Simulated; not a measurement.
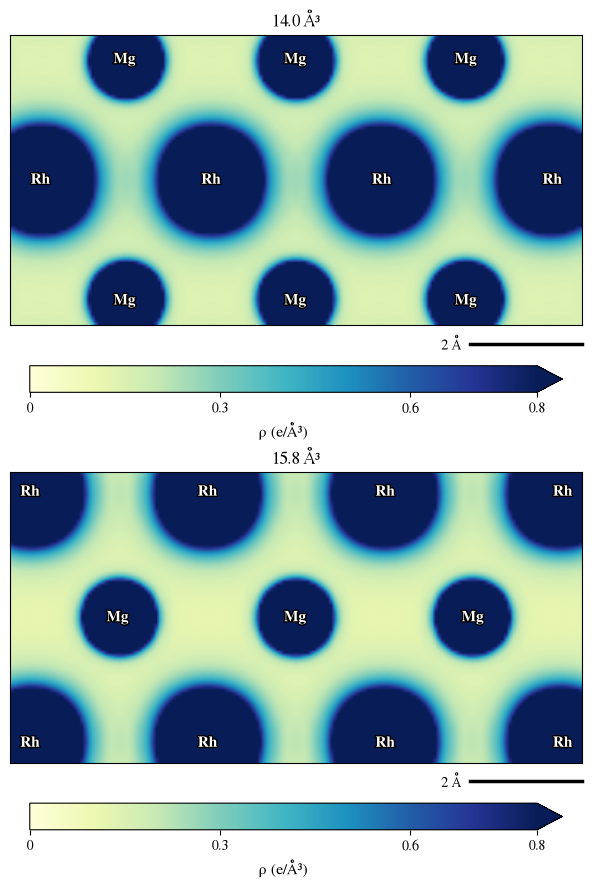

MgRh. The valence pseudo-density of cells scaled evenly to different volumes (given per atom above each panel), on the (11̄0) plane of each (indices in the axes of the cell below), at one length scale and on one colour scale.

These are results of Kohn-Sham DFT of a periodic cell, PBE, built-in PAW, not measurements.

In a PAW calculation such maps are meaningful between the atoms, not at the nuclei.

The largest cell:

```
CELL_PARAMETERS angstrom
3.15998 0.00000 0.00000
0.00000 3.15998 0.00000
0.00000 0.00000 3.15998
ATOMIC_POSITIONS crystal
Rh 0.50000 0.50000 0.50000
Mg 0.00000 0.00000 0.00000
```

| volume (Å³/atom) | Mg–Rh contact in the plane (Å) | ρ at its midpoint (e/Å³) | pressure (GPa) | 
| --- | --- | --- | --- |
| 13.99 | 2.629 | 0.277 | 11.6 | 
| 14.88 | 2.684 | ? | ? | 
| 15.78 | 2.737 | 0.233 | −3.9 | 

**What values belong in the row with question marks?**

Over the known rows ln ρ falls by 1.60 per Å of Mg–Rh distance (the line through the two), which gives 0.254 e/Å³ at 2.684 Å; the calculation gives 0.254 e/Å³. For the pressure, a straight line in volume between the neighbouring rows gives 3.9 GPa; the calculation gives 2.6, lower because pressure rises ever faster on compression.

Run times: 3 timed runs behind this (PBE single point; inputs of 2 atoms) took 0.9 to 0.95 s of wall time each, on 2 threads of Arm Neoverse V1. Launch command: `dft run input.yaml --threads 2 --pin off --max-ram 5120MiB --backend cpu --events-out ev --progress --plain --runs-dir out`. The hosts were shared, so the times are rough. The program was a development build.
